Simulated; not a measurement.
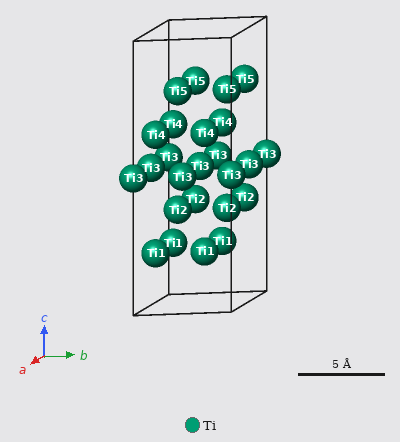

*The input geometry (spheres-only view of the 2 × 2 repeat of the cell, with the vacuum cut short, seen slightly off an axis; atoms are numbered from 1 in the order of the input). An atom can appear more than once, as a periodic image.*

Ti: single-point calculation

Ti (slab, 5 atoms in the cell), computed with DFT PBE, scalar-relativistic, plane waves, PAW, no spin polarisation.

The structure derives from an entry of the Crystallography Open Database. It belongs to a series of runs on one base structure; here: (1 1 1) slab cut from the bulk. Figures and captions count atoms from 1; the log counts them from 0 in places.

Output
```
Engine: dft, aarch64-unknown-linux-gnu
Pseudopotentials: kind: paw
Pseudopotential: Ti, paw, valence charge 12, recommended cutoff 420 eV (normal), Ti.paw
Functional definition: PBE
  parameter kappa = 0.804
  parameter beta = 0.06672455060314922
  exchange = pbe_x(kappa = kappa, mu = beta*pi^2/3)
  correlation = pbe_c(beta = beta)
Crystal: 5 atoms, lattice volume = 179.356 Å³
Basis set: ecut = 420 eV, 3489 PW (Γ), exchange–correlation on 40×40×360 points (8 copies of the dense FFT grid, shifted against one another)
Bands: 36, of which v1, the nominal top of the filled ones, is band 30 counted from 1 (29 counted from 0)
Symmetry: 6 space group operations
k-points: 19 of 144 (time reversal used)
Non-local potential: Ti, projectors of the file, l = 0: 3, l = 1: 2, l = 2: 3, l = 3: 1
PAW form: soft (Blöchl's): semilocal exchange-correlation on the pseudo side does not see the compensation charge
PAW one-centre angular grid: Ti, 590 points (default); XC on 64 Gauss nodes
Initial density: superposition of atomic densities (neutral atoms: chi_scale 0, normalization atom), corrected by the library's trained network
Initial wavefunctions: pseudopotential atomic-orbital guess
Functional: x = pbe(κ = 0.804, μ = 0.2195149727645171), c = pbe(β = 0.06672455060314922)
SCF iter   1: F=—  HF=-12496.377305 eV  |F-HF|=—  |Δ(HF+E_count)|=         —  Δρ=1.33e-2  dr2=4.39e0  ethr=1.77e-3  p=0.000 e·Å  D=9.39e-14 V/Å  ΔV_dip=-0.00 eV  dr2_dipole=3.07e-6  V_vac-E_F(+/−)=4.23/4.23 eV  ⟨swp⟩=7.8  Hψ=3140  notcnv=0
efield: sawtooth ramp at fractional position 0.9800 (placed from the atoms, in the widest stretch of the axis that holds none; the zero of the levels goes with the place), width 0.0400; the density the first Hamiltonian is built on has a dipole p = 0.000 e·Å; the dipole correction subtracts the counter field D = 9.39e-14 V/Å, which shifts the + side's vacuum level by -0.00 eV against the − side's; the planar-averaged density in the ramp window peaks in size at 1.1e-4 e/Å³
preconditioner: auto → LDOS  [metal: Δε(μ)=0.031 eV  Ē_g=2.100 eV  σ=0.100 eV  W_gap=0.17  n_scr=16 (ndim 8)  ℏωp=12.4 eV  f_vac=0.450  D(μ)=8.50/eV (n_scr^D=88)  β→1.0]
SCF iter   2: F=—  HF=-12496.313088 eV  |F-HF|=—  |Δ(HF+E_count)|=   6.42e-2  Δρ=4.13e-3  dr2=1.71e-1  ethr=1.77e-3  p=0.000 e·Å  D=2.69e-5 V/Å  ΔV_dip=-0.00 eV  dr2_dipole=1.05e-6  V_vac-E_F(+/−)=4.42/4.42 eV  ⟨swp⟩=1.9  Hψ=874  notcnv=0  defer=1
SCF iter   3: F=—  HF=-12496.311566 eV  |F-HF|=—  |Δ(HF+E_count)|=   1.52e-3  Δρ=1.15e-3  dr2=7.48e-3  ethr=2.84e-4  p=0.000 e·Å  D=1.02e-5 V/Å  ΔV_dip=-0.00 eV  dr2_dipole=3.25e-7  V_vac-E_F(+/−)=4.46/4.46 eV  ⟨swp⟩=1.6  Hψ=710  notcnv=0  defer=2
SCF iter   4: F=—  HF=-12496.311066 eV  |F-HF|=—  |Δ(HF+E_count)|=   5.00e-4  Δρ=3.49e-4  dr2=1.00e-3  ethr=1.25e-5  p=0.000 e·Å  D=6.52e-6 V/Å  ΔV_dip=-0.00 eV  dr2_dipole=2.31e-8  V_vac-E_F(+/−)=4.50/4.50 eV  ⟨swp⟩=2.2  Hψ=888  notcnv=0  defer=2
SCF iter   5: F=—  HF=-12496.311119 eV  |F-HF|=—  |Δ(HF+E_count)|=   5.36e-5  Δρ=1.10e-4  dr2=7.66e-5  ethr=1.67e-6  p=0.000 e·Å  D=2.51e-6 V/Å  ΔV_dip=-0.00 eV  dr2_dipole=1.87e-9  V_vac-E_F(+/−)=4.52/4.52 eV  ⟨swp⟩=1.5  Hψ=728  notcnv=0  defer=2
SCF iter   6: F=—  HF=-12496.311122 eV  |F-HF|=—  |Δ(HF+E_count)|=   2.38e-6  Δρ=4.09e-5  dr2=6.29e-6  ethr=1.28e-7  p=0.000 e·Å  D=7.72e-7 V/Å  ΔV_dip=-0.00 eV  dr2_dipole=4.03e-10  V_vac-E_F(+/−)=4.53/4.53 eV  ⟨swp⟩=2.1  Hψ=777  notcnv=0  defer=2
SCF iter   7: F=—  HF=-12496.311123 eV  |F-HF|=—  |Δ(HF+E_count)|=   1.63e-6  Δρ=1.91e-5  dr2=1.28e-6  ethr=1.05e-8  p=0.000 e·Å  D=6.76e-7 V/Å  ΔV_dip=-0.00 eV  dr2_dipole=3.70e-11  V_vac-E_F(+/−)=4.53/4.53 eV  ⟨swp⟩=2.8  Hψ=1011  notcnv=0  defer=5
SCF iter   8: F=—  HF=-12496.311123 eV  |F-HF|=—  |Δ(HF+E_count)|=   7.40e-9  Δρ=4.89e-6  dr2=1.04e-7  ethr=2.13e-9  p=0.000 e·Å  D=3.66e-7 V/Å  ΔV_dip=-0.00 eV  dr2_dipole=3.93e-11  V_vac-E_F(+/−)=4.53/4.53 eV  ⟨swp⟩=2.3  Hψ=880  notcnv=0  defer=2
SCF iter   9: F=-12496.311124 eV  HF=-12496.311124 eV  |F-HF|=9.53e-9  |Δ(HF+E_count)|=   7.50e-8  Δρ=1.60e-6  dr2=1.52e-8  ethr=1.67e-10  p=0.000 e·Å  D=2.04e-7 V/Å  ΔV_dip=-0.00 eV  dr2_dipole=3.35e-13  V_vac-E_F(+/−)=4.53/4.53 eV  ⟨swp⟩=15.2  Hψ=4879  notcnv=0
SCF 1 converged in 9 iterations: F = -12496.311124 eV  dr2 = 1.52e-8
  greatest PAW one-centre occupation: 0.999 electrons in one spin orbital (limit 2), on the Ti atom at site 1 (counted from 0), in its partial waves of l = 0
WARN: The output density's exchange-correlation potential varies sharply where the density is thin. Do not read a vacuum level from v_tot or v_xc, or from such a field of the output density. On a cell that repeats whose density bears no net charge and no dipole along the vacuum's axis use v_es (v_loc + v_h of the components); under efield.dipole_correction with no amplitude use v_es + v_field, which holds any external_charges[].barrier, or the levels of the report's work_function block, which leave it out; under a non-zero efield.amplitude the vacuum is tilted and has no level; on a cell that repeats and bears such a dipole with no correction it is tilted too, and efield.dipole_correction with no amplitude gives each side of its ramp a level where efield: is served; in a cell that repeats whose density bears a net charge (total_charge, or a fill off its count) it is curved and has none; of a slab under crystal.periodic whose density bears no net charge use v_es, which has a level on each side, short of where the two are joined; of another it falls or rises all the way out and has none; of a slab beside external_charges read slab_vacuum_level instead, which it has where they leave it neutral. The grid or the basis barely resolves most such structure, and the values can differ between equally converged runs; as a rule a tighter scf.convergence.dr2_threshold does not remove it. Where the density itself ripples (under the LDA too) a higher basis.ecutwfc lessens it. The files hold the spikes' plane waves up to the density's cutoff. Files: v_tot_of_output_density and the like, and their columns of v_z.tsv (output.write_potential); v_xc_of_output_density and the like, and their columns of v_comp_z.tsv (output.write_potential_components). Measured: with its Gaussian average of σ = 0.25 Å subtracted twice, the exchange-correlation potential is over 0.1 eV at 1234 of the grid points where the equally averaged density (valence and model cores) is under 1e-3 e/Å³, and 0.653 eV at the most among them, at an averaged density of 1.6e-7 e/Å³. See output.write_potential in the manual, Limitations
SCF converged after 9 iterations
Free energy (F): -12496.311124 eV
Harris-Foulkes:  -12496.311124 eV  (|F-HF|=9.53e-9)
Internal energy: -12496.264211 eV  (E = F + TS)
E sigma→0 (E₀):  -12496.287667 eV
Entropy (-TS):   -0.046913 eV (-9.383 meV/atom)
Fermi energy:    4.255938 eV
Dipole field:    D = -0.000001 V/Å  (p = -0.000001 e·Å, saw-weighted, corrected)
Work function:   Φ+ = 4.5311 eV   Φ− = 4.5311 eV
Levels:          The Fermi level and band energies are counted from a zero that moves with the ramp; work functions are not
--- Per-component energies (eV) ---
  E_band       = -1328.431103
  E_kinetic    = 1358.725371
  E_local      = -53596.252920  (includes V_loc(G=0)·N_el)
  E_nonlocal   = 42.690749
  E_hartree    = 26163.872618
  E_xc         = -484.461684
  E_vxc        = -605.788837  (∫ρ·V_xc dr)
  E_paw        = -5238.590922  (= ΣΔE_a)
  E_vpaw       = -855.535630  (= ΣTr[D̂ρ^β])
  E_aug_tail   = 0.000541  (compensation charges beyond the density's cutoff)
  E_efield     = 0.000000  (sawtooth field / dipole correction)
  E_vefield    = 0.000000  (∫n·V_field dr)
  E_ewald      = 19257.752036
  E_smearing   = -0.046913  (= −TS)
  E_closure    = -0.000000  (closes the sum)
  Σ components = -12496.311124   (vs F -12496.311124, Δ=0.00e0)
--- Forces (eV/Å), atoms counted from 1 ---
  atom   1  Ti     0.00000000     0.00000000     0.47826864
  atom   2  Ti     0.00000000     0.00000000    -0.50767733
  atom   3  Ti    -0.00000000    -0.00000000     0.00000024
  atom   4  Ti    -0.00000000    -0.00000000     0.50767728
  atom   5  Ti    -0.00000000    -0.00000000    -0.47826907
  max |Σ_I F_I| component: 2.26e-7 eV/Å
--- Stress (GPa, compression-positive) ---
       -1.426885      -0.000000      -0.000000
       -0.000000      -1.426885      -0.000000
       -0.000000      -0.000000      -1.903440
  P = ⅓ Tr σ = -1.5857 GPa (-15.857 kbar)
--- Band table (eV; the first three rows and the last of 19) ---
  k-point 0: bands = ["-52.5992", "-52.5991", "-52.3921", "-52.3674", "-52.2925", "-29.0032", "-28.9659", "-28.7616", "-28.5701", "-28.5701", "-28.5701", "-28.5701", "-28.5669", "-28.3593", "-28.3561", "-28.3561", "-28.3407", "-28.3407", "-28.2812", "-28.2812", "-1.5685", "-0.9218", "0.0016", "0.9335", "1.5279", "4.1321", "4.2047", "4.4494", "4.5970", "4.7601", "4.9831", "5.0295", "5.0295", "5.0991", "5.0991", "5.1791"]
  k-point 1: bands = ["-52.5935", "-52.5934", "-52.3858", "-52.3622", "-52.2883", "-28.9918", "-28.9583", "-28.7597", "-28.6157", "-28.6041", "-28.5783", "-28.5783", "-28.5592", "-28.3920", "-28.3853", "-28.3655", "-28.3484", "-28.3455", "-28.3121", "-28.2875", "-1.3728", "-0.7327", "0.1838", "1.1124", "1.7025", "4.0934", "4.1948", "4.3181", "4.4638", "4.5466", "4.8965", "4.9623", "5.0310", "5.0965", "5.1580", "5.2282"]
  k-point 2: bands = ["-52.5781", "-52.5780", "-52.3683", "-52.3481", "-52.2768", "-28.9613", "-28.9382", "-28.7638", "-28.7118", "-28.6889", "-28.6007", "-28.6006", "-28.5744", "-28.4781", "-28.4668", "-28.3907", "-28.3881", "-28.3694", "-28.3542", "-28.3049", "-0.8137", "-0.2000", "0.6851", "1.5927", "2.1689", "3.7858", "3.9871", "4.0870", "4.1346", "4.3738", "4.5912", "4.6814", "4.8579", "5.0519", "5.2201", "5.4394"]
  k-point 18: bands = ["-52.5038", "-52.5038", "-52.2799", "-52.2799", "-52.2259", "-28.9464", "-28.9464", "-28.9322", "-28.9301", "-28.8544", "-28.8544", "-28.7546", "-28.7165", "-28.7165", "-28.6857", "-28.6232", "-28.6232", "-28.4840", "-28.4840", "-28.4341", "3.0186", "3.0205", "3.0969", "3.0969", "3.1288", "3.1288", "3.1582", "3.6231", "3.6231", "4.1762", "4.1762", "4.2050", "4.3633", "4.4330", "4.5503", "4.5503"]
```

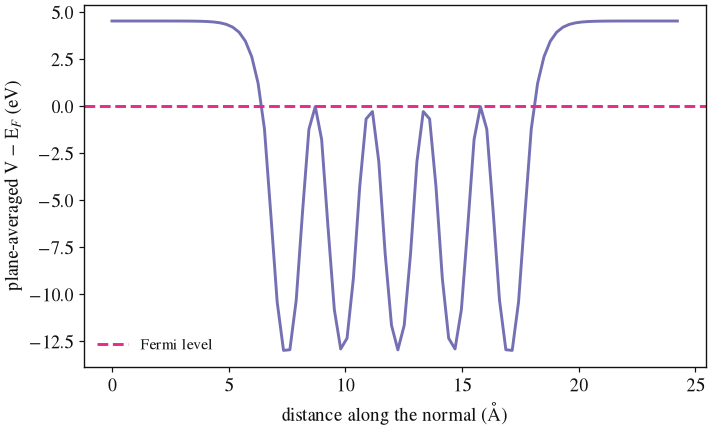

*Plane average of the electrostatic potential energy of an electron across the cell, from the Fermi level.*

The vacuum level lies 4.53 eV above the Fermi level.

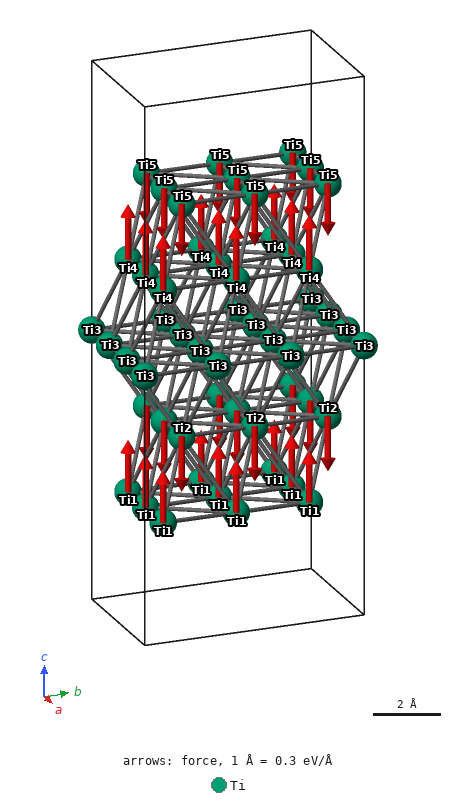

*Forces on the atoms as red arrows (ball-and-stick view of the 3 × 3 repeat of the cell, with the vacuum cut short, seen slightly off an axis; atoms are numbered from 1 in the order of the input).*

The largest act on Ti2, Ti4 (0.51 eV/Å); Ti1, Ti5 (0.48 eV/Å). The geometry is not a stationary point of this energy.

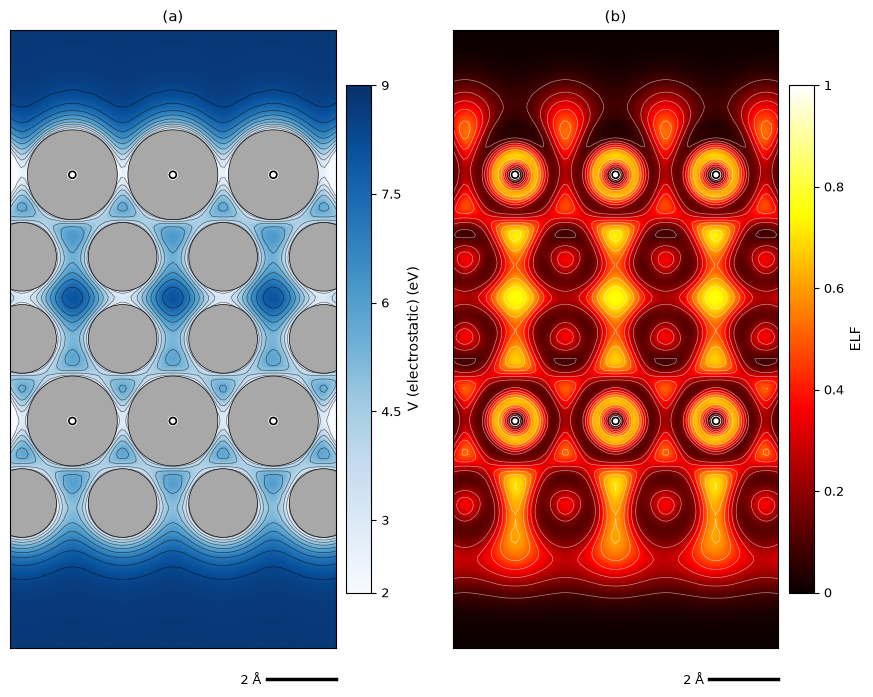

*(a) electrostatic potential (local pseudopotential plus Hartree) felt by an electron; (b) electron localisation function on the (100) plane of the calculation cell, a cut from vacuum to vacuum. Circles mark the nuclei in the plane (Ti). Grey discs, where drawn, cover atomic cores.*

Atoms in the plane: Ti. Ti–Ti (2.91 Å): the ELF is about 0.25 at the midpoint; no localised pair between them. The strong features right at Ti lie inside the PAW spheres (semicore, d or f shells) and say nothing about bonding. The fields are those of the smooth PAW valence density.

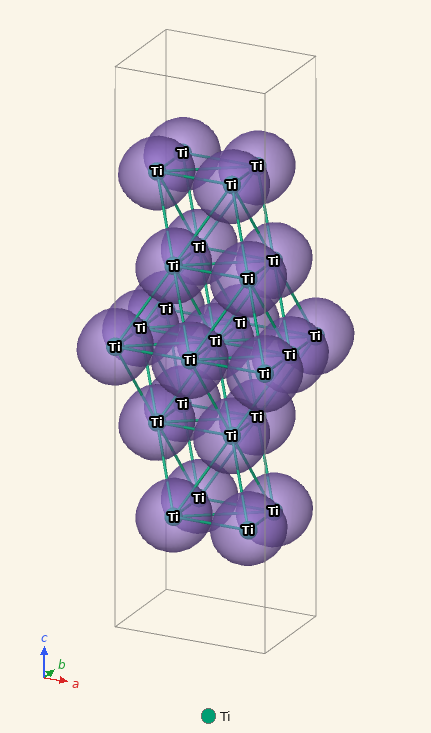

*Isosurface of the valence pseudo-density at 0.3 e/Å³ (purple), seen slightly off an axis. Sticks mark near contacts.*

At this value the density breaks into separate islands; it holds about 80 % of the electrons treated as valence (semicore included). It is pinched off along the Ti–Ti (2.91 Å) contacts. On the grid the lowest density along these lines, outside the cores, is 0.2 e/Å³ (Ti–Ti, 2.91 Å).

The run was set up as follows.

The input
```yaml
crystal:
  lattice:
    - [2.9076478643, 0.0, 0.0]
    - [-1.4538239322, 2.5180969158, 0.0]
    - [0.0, 0.0, 24.496338159]
  atoms:
    - { symbol: Ti, position: [0.6666666667, 0.3333333333, 0.3061682098] }
    - { symbol: Ti, position: [0.3333333333, 0.6666666667, 0.4030841049] }
    - { symbol: Ti, position: [0.0, 0.0, 0.5] }
    - { symbol: Ti, position: [0.6666666667, 0.3333333333, 0.5969158951] }
    - { symbol: Ti, position: [0.3333333333, 0.6666666667, 0.6938317902] }
basis:
  ecutwfc: 420
kpoints:
  mp_grid: { grid: [12, 12, 1] }
hamiltonian:
  xc: pbe
scf:
  occupations: { method: gaussian, width: 0.1 }
output:
  forces: true
  stress: true
  eigenvalues: true
  write_density: true
  write_potential: true
  elf: true
  volumetric_format: npy
efield:
  axis: 3
  dipole_correction: true
  ramp_width: 0.04
```

Run as:
```bash
dft run input.yaml --threads 1 --pin off --max-ram 2560MiB --backend cpu --events-out ev --progress --plain --runs-dir out
```

Summary

| quantity | value |
| --- | --- |
| outcome | converged |
| electrons treated | 60 |
| free energy | −12496.3111 eV |
| work function, top face | 4.53 eV |
| work function, bottom face | 4.53 eV |
| Fermi energy | 4.256 eV |
| gap on the k-point mesh | none (metallic) |
| work function (upper face) | 4.53 eV |
| largest force (length of the vector) | 0.508 eV/Å |
| hardware | 1 thread of Arm Neoverse V1, 24 GiB of memory available, shared host |
| wall time | 17 s |
| peak memory | 0.39 GiB |

Remarks

Warnings of the run: the exchange-correlation potential is rough where the density is thin.
